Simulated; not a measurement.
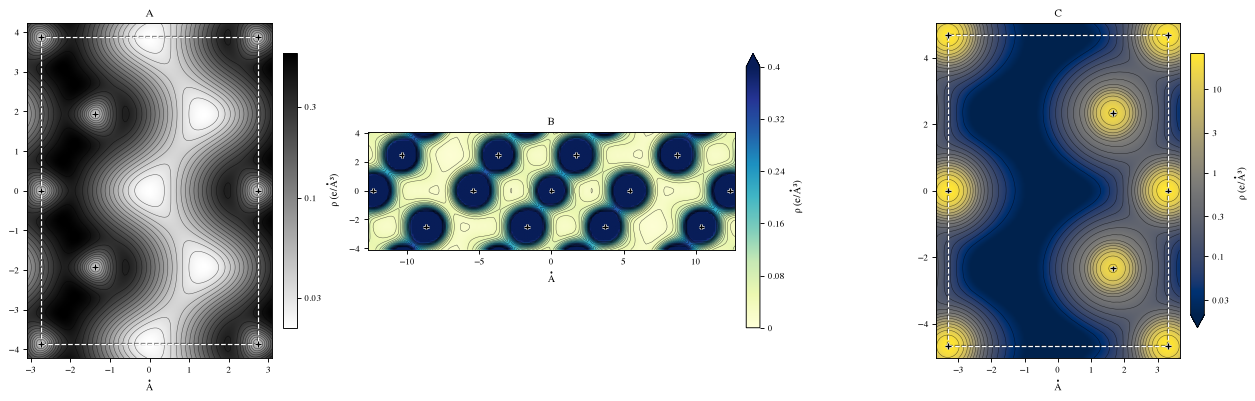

The valence pseudo-density of 3 systems, each on a plane through atoms (crosses mark nuclei in the plane).

All numbers below come from DFT PBE, scalar-relativistic, plane waves, PAW.

System 1: CdTe, the (110) plane of the conventional cell. Space group F-43m; a cell that goes back to a database of computed crystals (as listed there, or changed since), not necessarily the ambient phase.

```
Cd Te
1.0
     6.61926    0.00000    0.00000
     0.00000    0.00000   -6.61926
     0.00000    6.61926    0.00000
Cd Te
4 4
Direct
  0.50000 0.50000 0.00000
  0.00000 0.50000 0.50000
  0.00000 0.00000 0.00000
  0.50000 0.00000 0.50000
  0.75000 0.75000 0.25000
  0.25000 0.75000 0.75000
  0.25000 0.25000 0.25000
  0.75000 0.25000 0.75000
```

System 2: Si, the (110) plane of the conventional cell. Space group Fd-3m; a cell that goes back to a database of computed crystals (as listed there, or changed since), not necessarily the ambient phase.

```yaml
crystal:
  lattice:
    - [5.47009, 0.00000, 0.00000]
    - [0.00000, 5.47009, 0.00000]
    - [0.00000, 0.00000, 5.47009]
  atoms:
    - { symbol: Si, position: [0.25000, 0.25000, 0.25000] }
    - { symbol: Si, position: [0.75000, 0.75000, 0.25000] }
    - { symbol: Si, position: [0.75000, 0.25000, 0.75000] }
    - { symbol: Si, position: [0.25000, 0.75000, 0.75000] }
    - { symbol: Si, position: [0.00000, 0.00000, 0.00000] }
    - { symbol: Si, position: [0.50000, 0.50000, 0.00000] }
    - { symbol: Si, position: [0.50000, 0.00000, 0.50000] }
    - { symbol: Si, position: [0.00000, 0.50000, 0.50000] }
```

System 3: GeSb₄Te₇, the (110) plane of the conventional cell. Space group P-3m1; a cell that goes back to a database of computed crystals (as listed there, or changed since), not necessarily the ambient phase.

```
Ge Sb Te
1.0
     4.31561    0.00000    0.00000
    -2.15780    3.73742    0.00000
     0.00000    0.00000   24.76062
Ge Sb Te
1 4 7
Direct
  0.00000 0.00000 0.50000
  0.66667 0.33333 0.91949
  0.33333 0.66667 0.34990
  0.33333 0.66667 0.08051
  0.66667 0.33333 0.65010
  0.33333 0.66667 0.85037
  0.66667 0.33333 0.14963
  0.00000 0.00000 0.71873
  0.66667 0.33333 0.43157
  0.33333 0.66667 0.56843
  0.00000 0.00000 0.00000
  0.00000 0.00000 0.28127
```

**Match each panel to its system.**

Panel A is system 2, Si: the plane holds Si. Si–Si (2.37 Å): ρ is about 0.56 e/Å³ halfway. Panel B is system 3, GeSb₄Te₇: the plane holds Ge, Sb and Te. Ge–Te (3.01 Å): the density is about 0.25 e/Å³ at the midpoint. Panel C is system 1, CdTe: the plane holds Cd and Te. Cd–Te (2.87 Å): the density is about 0.32 e/Å³ at the midpoint.

Wall-clock times: PBE single point (2 atoms), 6.6 s on 4 threads; PBE cell relaxation (2 runs, 2 to 12 atoms), 2.1 to 56 s each on 2 to 4 threads. They ran on Arm Neoverse N1 or Intel Xeon 6975P-C (Granite Rapids). Launch command of the longest: `dft run input.yaml --threads 2 --pin off --max-ram 5120MiB --backend cpu --events-out ev --progress --plain --runs-dir out`. This isn't a like-for-like benchmark. The hosts were shared with other jobs. The program was a development build.
